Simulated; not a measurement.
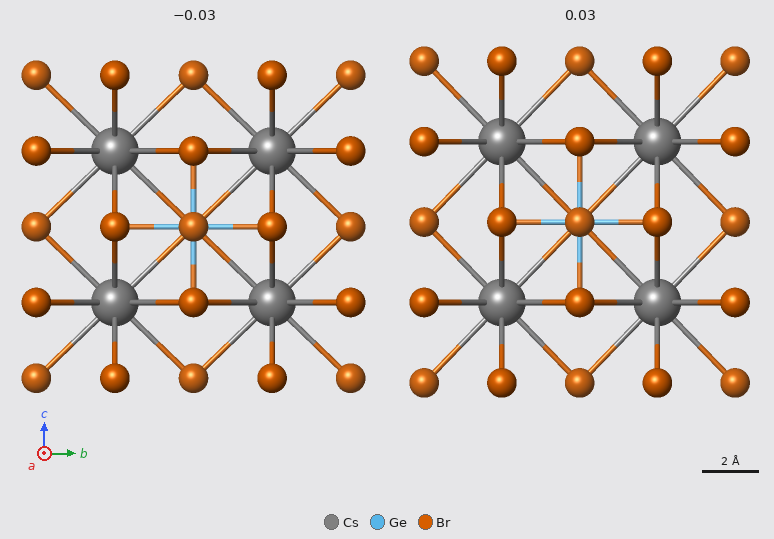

A crystal of CsGeBr3 (set up in Pm-3m), under uniaxial strain along c (a, b relaxed, atoms fixed by symmetry), with energies (extrapolated to zero smearing) counted from the relaxed crystal, which is the row at zero. The picture shows the first and the last member. Style: ball-and-stick. Shown: the cell of the calculation, along the a axis.

Computed with an electronic-structure code: DFT PBE, scalar-relativistic, plane waves, PAW. (plane-wave cutoff 420 eV; k-point mesh 6 × 6 × 6; occupations gaussian; smearing width 0.02 eV; no spin polarisation; force threshold 0.008 eV/Å)

```tsv
strain	energy (meV/atom)	a (Å)	c (Å)	band gap (eV)
−0.03	4.95	5.642	5.439	0.57
−0.02	2.14	5.631	5.495	0.64
−0.01	0.53	5.622	5.552	0.70
0.0	0.00	5.608	5.608	0.75
0.01	0.43	5.600	5.664	0.74
0.02	?	?	?	?
0.03	3.75	5.581	5.776	0.69
```

> Estimate the missing row from the others, and compare with the calculation.

A parabola through three neighbouring rows (0.0, 0.01, 0.03) gives, with Lagrange weights, (−0.3333)(0.00) + (1.0000)(0.43) + (0.3333)(3.75) = 1.68 meV/atom. The calculation gives 1.71 meV/atom (a = 5.590 Å, c = 5.720 Å). The estimate is 0.03 meV/atom too low. For the gap a parabola through the rows 0.0, 0.01, 0.03 gives 0.72 eV, and the calculation 0.71 eV (semilocal gaps, lower than measured ones as a rule). From the first member to the last: Br–Ge 2.720 → 2.888 Å, Br–Cs 3.919 → 4.016 Å, Br–Cs 3.990 → 3.946 Å.

The whole series:

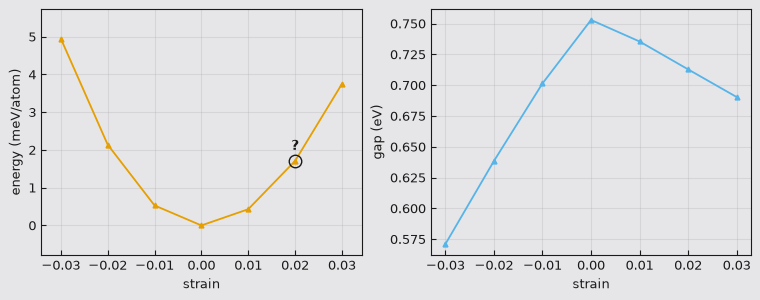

Wall times with 5 atoms in the input, where recorded: PBE single point, 6.7 s; PBE cell relaxation (6 runs), 22 to 45 s each. They ran on one thread of Arm Neoverse V2. Launch command: `dft run input.yaml --threads 1 --pin off --max-ram 2560MiB --backend cpu --events-out ev --progress --plain --runs-dir out`. The times give a sense of scale, and aren't a controlled comparison. The hosts were shared with other jobs. The program was a development build.
